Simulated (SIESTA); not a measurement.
# Energy of MoS$_{2}$ along an even scaling of the cell

System: MoS$_{2}$ (R3m, 3 atoms in the cell).
Method: Kohn-Sham DFT of a periodic cell, PBE, PseudoDojo 0.4 standard, converted to PSML, no spin polarisation (SIESTA 5.4.2).

The 7 runs differ only in the geometry, by an even scaling of the cell at fixed fractional positions. The structure derives from an entry of the Crystallography Open Database.

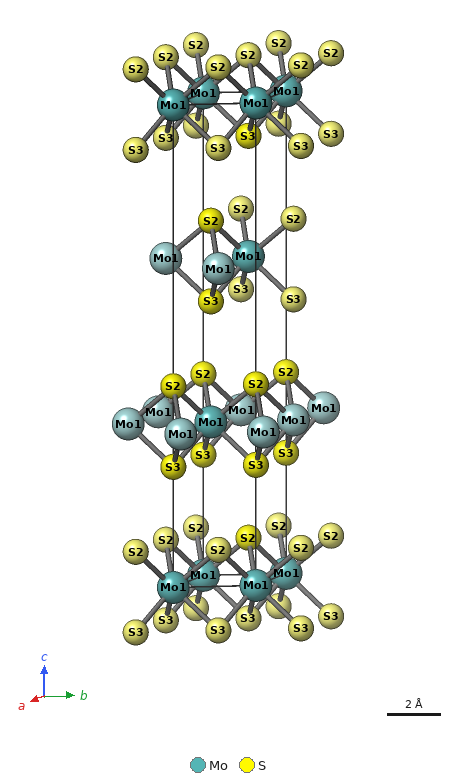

Figure 1. The structure of run 4 (ball-and-stick view of the cell 3 times as large as that of the calculation, set on its symmetry axes, seen slightly off an axis; neighbours outside the cell are drawn fainter; atoms are numbered from 1 in the order of the input).

**Input of run 4**
```
SystemName                      MoS2
SystemLabel                     MoS2
NumberOfSpecies                 2
NumberOfAtoms                   3
%block ChemicalSpeciesLabel
  1  42 Mo
  2  16 S
%endblock ChemicalSpeciesLabel

LatticeConstant                 1.0 Ang
%block LatticeVectors
     1.5800000000     0.9122134253     6.1500000000
    -1.5800000000     0.9122134253     6.1500000000
     0.0000000000    -1.8244268506     6.1500000000
%endblock LatticeVectors
AtomicCoordinatesFormat         Ang
%block AtomicCoordinatesAndAtomicSpecies
     0.0000000000     0.0000000000     0.0000000000  1
     0.0000000000     0.0000000000     7.6936500000  2
     0.0000000000     0.0000000000     4.6125000000  2
%endblock AtomicCoordinatesAndAtomicSpecies

%block kgrid.MonkhorstPack
   10   0   0  0.0
    0  10   0  0.0
    0   0  10  0.0
%endblock kgrid.MonkhorstPack
XC.Functional                   GGA
XC.Authors                      PBE
PAO.BasisSize                   DZP
PAO.EnergyShift                 0.003 Ry
Mesh.Cutoff                     800 Ry
OccupationFunction              FD
ElectronicTemperature           0.05 eV
MaxSCFIterations                120
SCF.MustConverge                false
SCF.Mixer.Method                Pulay
SCF.Mixer.Weight                0.25
SCF.Mixer.History               8
SCF.DM.Tolerance                5.0e-05
SCF.H.Tolerance                 1.0e-03 eV
WriteForces                     true
Charge.Mulliken                 end
%block PAO.Basis
  Mo 5
  n=4 0 2
    3.234 0.000
  n=5 0 2
    8.986 0.000
  n=4 1 2
    3.729 0.000
  n=5 1 1
    8.986
  n=4 2 2
    6.762 0.000
%endblock PAO.Basis
```

Command:
```bash
siesta < MoS2.fdf > MoS2.out 2>&1
```

Run 5 differs from it as follows:
```diff
-     1.5800000000     0.9122134253     6.1500000000
-    -1.5800000000     0.9122134253     6.1500000000
-     0.0000000000    -1.8244268506     6.1500000000
+     1.5904638811     0.9182547499     6.1907296638
+    -1.5904638811     0.9182547499     6.1907296638
+     0.0000000000    -1.8365094997     6.1907296638
-     0.0000000000     0.0000000000     7.6936500000  2
-     0.0000000000     0.0000000000     4.6125000000  2
+     0.0000000000     0.0000000000     7.7446028094  2
+     0.0000000000     0.0000000000     4.6430472478  2
```

**Results, with one run withheld**

| run | volume per atom (Å³) | free energy per atom, from the lowest run given (meV) | pressure (GPa) | gap on the mesh (eV) |
| --- | --- | --- | --- | --- |
| 1 | 16.664 | 117.74 | 20.69 | 0.96 |
| 2 | 17.019 | 77.08 | 16.15 | 0.98 |
| 3 | 17.373 | 45.99 | 12.03 | 1.00 |
| 4 | 17.728 | 23.55 | 8.32 | 1.01 |
| 5 | 18.083 | ? | ? | ? |
| 6 | 18.437 | 1.28 | 1.96 | 1.03 |
| 7 | 18.792 | 0.00 | −0.76 | 1.03 |

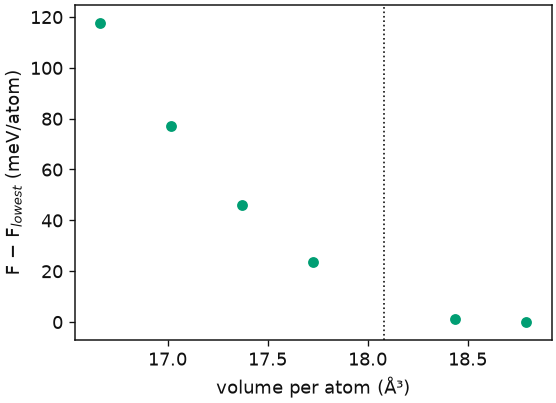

Figure 2. Free energy per atom of the runs given; the dotted line marks run 5.

Fit the runs given and predict run 5.

A cubic polynomial in V^(−2/3) (the Birch–Murnaghan form), fitted to the 6 runs given, misses them by at most 0.03 meV per atom. With x = V^(−2/3) − 0.14756 Å⁻², it reads F = 28.244 + 10282 x + 9.3335e+05 x² + 1.0336e+06 x³ (meV per atom). At run 5 it gives 8.88 meV per atom, and the run itself gives 8.90. The slope of the fit gives a pressure −dF/dV of 4.98 GPa there, and the run prints 4.98 GPa. The fit has its minimum at 18.688 Å³ per atom, where V d²F/dV² gives 141 GPa. Cell shape and fractional positions are held, so this is the stiffness under even scaling; the relaxed bulk modulus wasn't computed and can be far lower in a crystal of layers, chains or molecules like this one. The gap on the mesh lies between 0.96 eV (run 1) and 1.03 eV (run 6); run 5 has 1.02 eV. These are gaps of this functional on this mesh, which can miss the band edges; they aren't the measured gap.

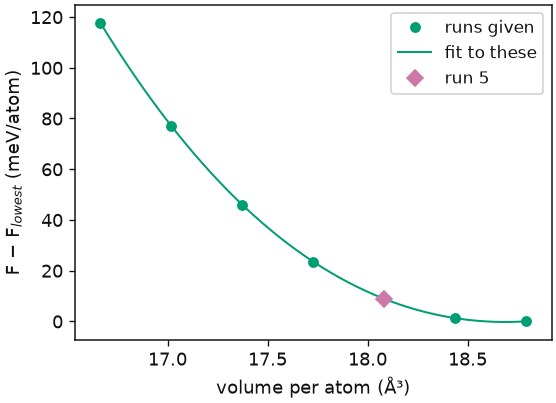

Figure 3. The fit and the withheld run.

**Some lines of the output (run 5)**
```
[...]
outcell: Cell volume (Ang**3)        :     54.2475
stepf: Fermi-Dirac step function
siesta: Etot    =     -2506.295683
siesta: FreeEng =     -2506.295684
        iscf     Eharris(eV)        E_KS(eV)     FreeEng(eV)     dDmax    Ef(eV) dHmax(eV)
siesta: E_KS(eV) =            -2514.7920
siesta: E_KS - E_eggbox =     -2514.7920
siesta: Etot    =     -2514.792008
siesta: FreeEng =     -2514.792008
siesta:         Fermi =      -4.436476
siesta: Cell volume =         54.247544 Ang**3
    Orbital volume contribution        =           2.858493 eV
```

Notes: Points of doubt noted for this run: mulliken charges of long orbitals. With a small basis of atomic orbitals these values can differ much from converged plane-wave results.

Time and hardware: 7 timed runs behind this (PBE single point; inputs of 3 atoms) took 4.7 to 5.7 min of wall time each (median 5.3 min), on one thread of Arm Neoverse V1. The hosts were shared, so the times are rough.
